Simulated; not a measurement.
# MgSe: band-structure calculation (part 2 of 2)

MgSe (Imm2, 2 atoms in the cell); DFT, HSE06, plane waves, PAW, no spin polarisation; cutoff 420 eV, 6×6×6 k-mesh, fixed occupations. The structure derives from a Materials Project entry. The geometry comes from this level: r2SCAN (a point of a series of strains). It belongs to a series of runs on one base structure; here: shear_xy strain +2.4%.

Output, continued
```
  k-point 2: bands = ["-75.7766", "-45.5593", "-45.5586", "-45.5558", "-45.5533", "-45.5524", "-40.6706", "-40.6704", "-40.6690", "-8.7064", "0.6730", "3.2102", "3.2812", "8.8642", "11.7884", "11.9133", "12.2954"]
  k-point 45: bands = ["-75.7766", "-45.5593", "-45.5584", "-45.5557", "-45.5533", "-45.5523", "-40.6714", "-40.6713", "-40.6693", "-8.3091", "0.3369", "2.2074", "2.4208", "7.8077", "9.4117", "15.5811", "16.1156"]
```

File bands.tsv
```
# k_distance	band_0	band_1	band_2	band_3	band_4	band_5	band_6	band_7	band_8	band_9	band_10	band_11	band_12	band_13	band_14	band_15	band_16
# fermi_ev = 3.589926
# lock_threshold_ev = 1e-6
# [0, 0, 0] at k_distance = 0.000000
# [-0.5, -0.5, 0] at k_distance = 1.056516
# [-0.375, -0.375, 0.25] at k_distance = 1.425658
# [-0.375, 0, 0.375] at k_distance = 2.077866
# [0, 0, 0.5] at k_distance = 2.730075
# [-0.5, -0.25, 0.25] at k_distance = 3.477224
# levels_relative_to = fermi_ev
# free_energy_ev = -7397.384824
# largest_residual_norms_ev = 5.090e-5 1.225e-4 1.609e-4 1.294e-4 2.554e-4 2.364e-4 1.406e-4 1.492e-4 1.317e-4 2.746e-4 1.120e-3 7.624e-4 1.113e-3 1.454e-3 9.023e-4 9.536e-4 1.007e-3
0.000000	-79.366604	-49.149449	-49.148635	-49.145808	-49.143247	-49.142291	-44.260182	-44.259134	-44.258119	-12.744173	-0.145978	-0.077137	0.000000	3.538851	8.005326	8.163840	8.313877
1.056516	-79.366521	-49.149250	-49.148345	-49.145624	-49.143199	-49.142195	-44.261327	-44.261231	-44.259221	-11.899059	-3.253052	-1.382537	-1.169144	4.217783	5.821796	11.991187	12.525708
1.425658	-79.366526	-49.149196	-49.148361	-49.145650	-49.143203	-49.142224	-44.261055	-44.261049	-44.259529	-11.921440	-2.931458	-2.187807	-0.932127	5.231890	7.239895	10.274455	10.664749
2.077866	-79.366524	-49.149196	-49.148462	-49.145562	-49.143198	-49.142203	-44.261923	-44.260348	-44.259418	-11.911084	-2.915562	-2.151250	-1.028879	5.153490	7.372278	10.198978	10.598017
2.730075	-79.366548	-49.149186	-49.148439	-49.145721	-49.143215	-49.142278	-44.260867	-44.260664	-44.259069	-12.124285	-3.563872	-0.462371	-0.400153	5.221321	7.935717	8.055468	9.213419
3.477224	-79.366523	-49.149216	-49.148406	-49.145585	-49.143199	-49.142198	-44.261690	-44.260719	-44.259369	-11.891311	-2.740677	-2.102473	-1.560617	6.050869	8.245162	8.570840	8.768351
```

File v_z.tsv
```
# z_ang	v_es[eV]	v_tot[eV]
# format = dft-planar-average/11
# xc	hse06
# density_cutoff_ev	1680
# datasets	Mg=:simpson_from_first_knot:soft:fock:shift=0	Se=:simpson_from_first_knot:soft:fock:shift=0
# lattice	0.035385134	2.973540650	2.973540650
# lattice	2.973540650	0.035385134	2.973540650
# lattice	3.008925784	3.008925784	0.000000000
# sites	2
# site	12	-0.000000000	-0.000000000	0.013044262
# site	34	1.504462892	1.504462892	1.473726063
0.000000	-1.516428e0	-9.214034e0
0.141842	-2.026686e0	-1.002056e1
0.283684	-1.928745e0	-1.014002e1
0.425526	-1.255244e0	-9.631836e0
0.567368	-2.631376e-1	-8.745314e0
0.709211	7.455369e-1	-7.769914e0
0.851053	1.584465e0	-6.915697e0
0.992895	2.226120e0	-6.219354e0
1.134737	2.742929e0	-5.593258e0
1.276579	3.212169e0	-4.948693e0
1.418421	3.666814e0	-4.253848e0
1.560263	4.132003e0	-3.480716e0
1.702105	4.666596e0	-2.592230e0
1.843948	5.352114e0	-1.555314e0
1.985790	6.225733e0	-3.310627e-1
2.127632	7.169300e0	9.648052e-1
2.269474	7.928089e0	2.042812e0
2.411316	8.335605e0	2.738413e0
2.553158	8.452489e0	3.102528e0
2.695000	8.372785e0	3.209872e0
2.836842	8.129955e0	3.098332e0
2.978685	7.746987e0	2.751663e0
3.120527	7.248794e0	2.224789e0
3.262369	6.629396e0	1.577752e0
3.404211	5.820457e0	6.228824e-1
3.546053	4.749325e0	-7.978492e-1
3.687895	3.428320e0	-2.562529e0
3.829737	1.983321e0	-4.475751e0
3.971579	6.042112e-1	-6.319527e0
4.113422	-5.821079e-1	-7.918613e0
```

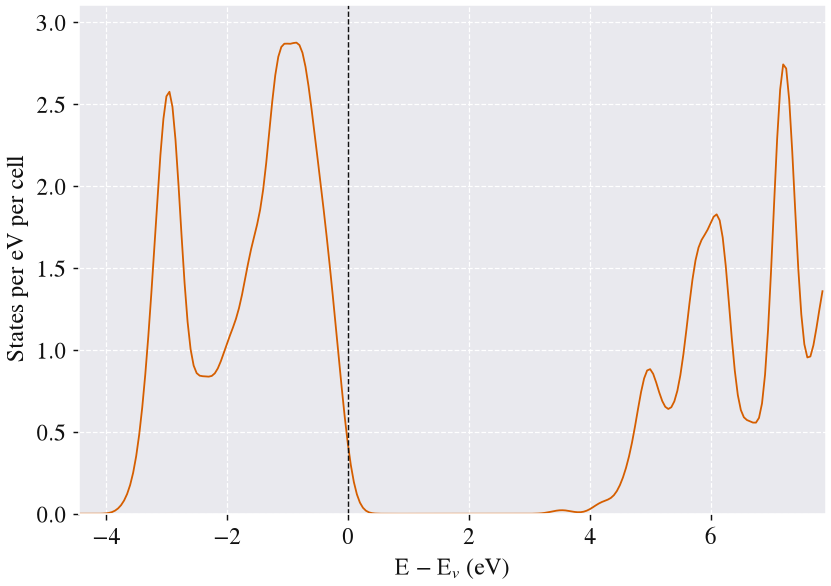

**Figure 1.** Density of states (the curve is built from the levels of the k mesh with Gaussians 0.4 eV wide, which also blur the band edges), with energies from the valence-band top. There is a gap of 3.54 eV on the k-point mesh. Small ripples come from the finite k-point mesh.

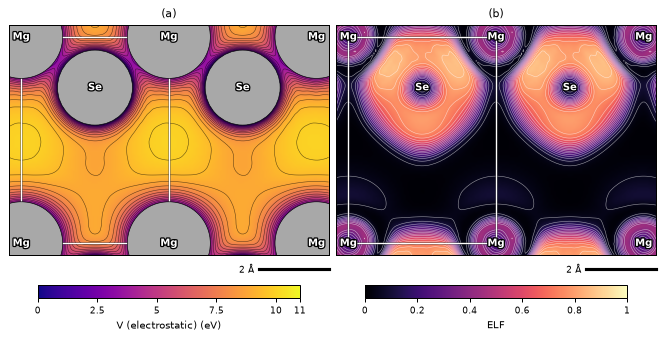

**Figure 2.** (a) electrostatic potential (local pseudopotential plus Hartree) felt by an electron; (b) electron localisation function on the (100) plane of the conventional cell. Grey discs, where drawn, cover atomic cores. The section cuts through Mg and Se sites. Mg–Se (2.58 Å): the ELF is about 0.85 at the midpoint. Outside the cores the potential energy rises away from the atoms and is highest about 2.5 Å from the nearest atoms; outside the discs it spans about 10 eV, and its zero is arbitrary. Core electrons are frozen (PAW), so the fields are smoothed inside the atomic spheres.

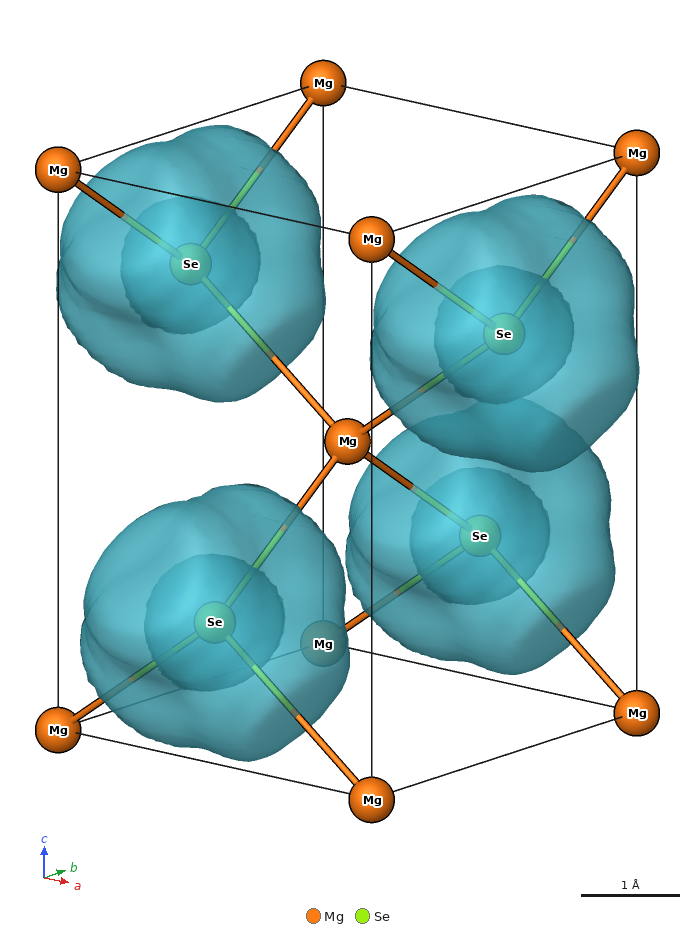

**Figure 3.** Isosurface of the ELF at 0.75 (cyan), seen at an oblique angle. Core shells and regions of very low density are left out. Sticks mark near contacts. The outline is the cell set on symmetry axes. Profiles from the grid: Mg–Se (2.57 Å): the ELF is about 0.85 at the midpoint.

This output came from the following input.

Input file
```yaml
crystal:
  lattice:
    - [0.0353851337, 2.97354065, 2.97354065]
    - [2.97354065, 0.0353851337, 2.97354065]
    - [3.0089257837, 3.0089257837, 0.0]
  atoms:
    - { symbol: Mg, position: [0.0021933888, 0.0021933888, -0.0021933888] }
    - { symbol: Se, position: [0.2478066112, 0.2478066112, 0.2521933888] }
kpoints:
  mp_grid: { grid: [6, 6, 6] }
  band_path:
    path:
      - [0.0, 0.0, 0.0]
      - [-0.5, -0.5, 0.0]
      - [-0.375, -0.375, 0.25]
      - [-0.375, 0.0, 0.375]
      - [0.0, 0.0, 0.5]
      - [-0.5, -0.25, 0.25]
    npoints: 1
hamiltonian:
  xc: hse06
scf:
  occupations: { method: fixed }
  n_extra_bands: 4
output:
  forces: true
  stress: true
  eigenvalues: true
  write_density: true
  write_potential: true
  elf: true
  volumetric_format: npy
```

Command:
```bash
dft run input.yaml --threads 4 --pin off --max-ram 4608MiB --backend cpu --events-out ev --progress --plain --runs-dir out
```

Results in brief

```json
{"quantity": "outcome", "value": "converged"}
{"quantity": "space group (tolerance 0.01 Å)", "value": "Imm2 (44)"}
{"quantity": "electrons treated", "value": "26"}
{"quantity": "free energy", "value": "−7397.3848 eV"}
{"quantity": "Fermi energy", "value": "3.590 eV"}
{"quantity": "gap on the k-point mesh", "value": "3.54 eV"}
{"quantity": "pressure", "value": "0.16 GPa"}
{"quantity": "largest force (length of the vector)", "value": "0.002 eV/Å"}
{"quantity": "hardware", "value": "4 threads of Arm Neoverse V2, 24 GiB of memory available, shared host"}
{"quantity": "wall time", "value": "32 s (CPU time 2 min)"}
{"quantity": "peak memory", "value": "1.7 GiB"}
```

Notes

Warnings of the run: the exchange loop's threshold is looser than advised for the stress; the SCF threshold is looser than advised for the printed stress.
